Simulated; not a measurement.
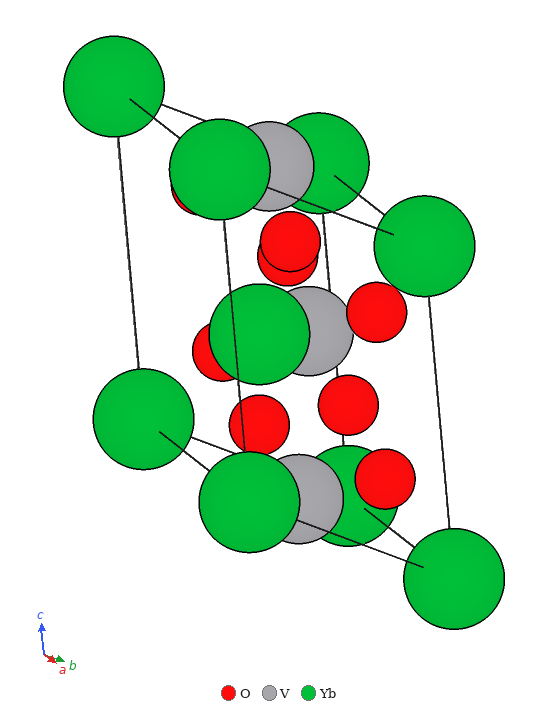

A spheres-only rendering, viewed slightly off an axis. One simulation cell is framed, with atoms on its boundary repeated.

Results below were computed with an electronic-structure code, DFT, PAW plane waves, PBE; the settings were 420 eV cutoff, Brillouin-zone sampling on a 4×4×4 mesh, Fermi-Dirac smearing of 0.1 eV, no spin polarisation (a spin-restricted run, not always the ground state).

How charged are the atoms, by the Bader scheme?

Yb +2.11 e; V +2.16 e; O -1.07 e.

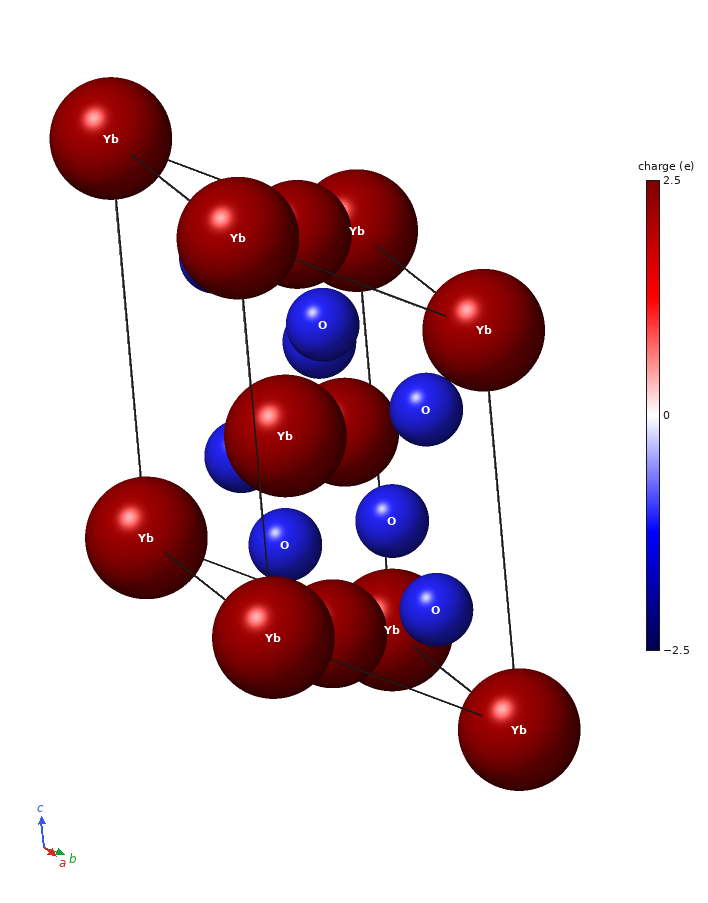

The atoms coloured by those charges.

The structure comes from a structure as deposited in the Crystallography Open Database, scaled to 103.2 % of the listed volume. The picture shows the end point of a geometry optimisation with the program, DFT, PAW plane waves, PBE.

Run time: the run behind this (12 atoms in its input) needed 2.2 min on 2 threads of Intel Xeon Platinum 8259CL (Skylake/Cascade Lake), with a peak memory of 0.66 GiB. The host was shared, so the time is rough. The program was a development build.
